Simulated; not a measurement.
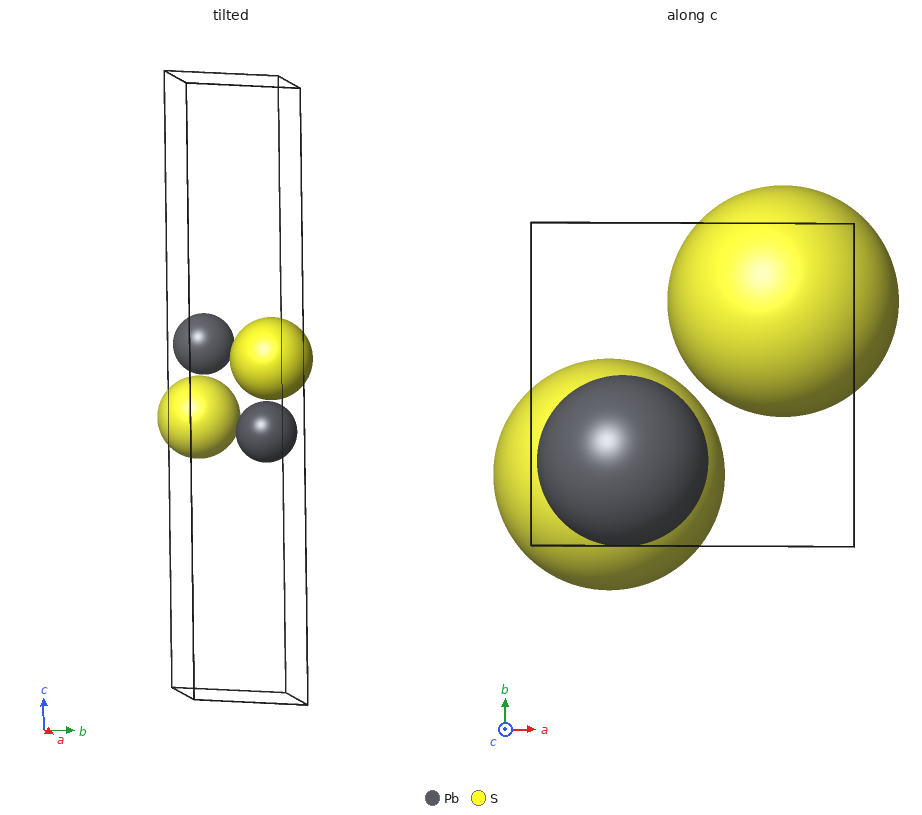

Space-filling drawing of the structure, looking slightly off an axis and along the c axis. One simulation cell is framed, with atoms on its boundary repeated.

PbS, space group C2/m (No. 12), a = 4.193 Å, b = 4.193 Å, c = 22.259 Å, α = 93.80°, β = 93.80°, γ = 90.00°. Starting structure: a structure listed in the Materials Project. Earlier steps of the study may have refined or changed the cell and positions. It was run through an electronic-structure code as a DFT input.

This one geometry was computed with an electronic-structure code (DFT, plane waves, PAW) at six levels of theory: PBE with spin-orbit coupling, HSE06, LDA, PBE0, PBE and r2SCAN.

### How does the band gap change with the level of theory?

PBE with spin-orbit coupling: a gap of 1.32 eV, direct; LDA: a gap of 1.58 eV, indirect, though the smallest direct gap is only 10 meV larger; PBE: a gap of 1.75 eV, direct; r2SCAN: a gap of 2.10 eV, indirect, though the smallest direct gap is only 6 meV larger; HSE06: a gap of 2.35 eV, indirect, though the smallest direct gap is only 5 meV larger; PBE0: a gap of 2.93 eV, indirect, though the smallest direct gap is only 9 meV larger.

### Collect the results in a table.

| level | cutoff (eV) | k-mesh of the run's cell | gap (eV) | pressure (GPa) |
| --- | --- | --- | --- | --- |
| PBE with spin-orbit coupling | 420 | 6×6×2 | 1.32 | 0.4 |
| HSE06 | 420 | 4×4×2 | 2.35 | 0.1 |
| LDA | 420 | 6×6×2 | 1.58 | -0.7 |
| PBE0 | 420 | 4×4×2 | 2.93 | 0.1 |
| PBE | 420 | 6×6×2 | 1.75 | 0.4 |
| r2SCAN | 500 | 6×6×2 | 2.10 | 0.2 |

Gaps are taken on the k-mesh, the band path or extra points of each run.

Timing: 6 timed runs behind this (inputs of 4 atoms) took 13 s to 13 min of wall time each (median 79 s), on 2 threads of Arm Neoverse V1. For example: LDA single point, 13 s; PBE band structure, 25 s; r2SCAN single point, 38 s; HSE06 single point, 13 min; PBE0 single point, 13 min. The times give a sense of scale, and aren't a controlled comparison. The hosts were shared, so the times are rough. The program was a development build.
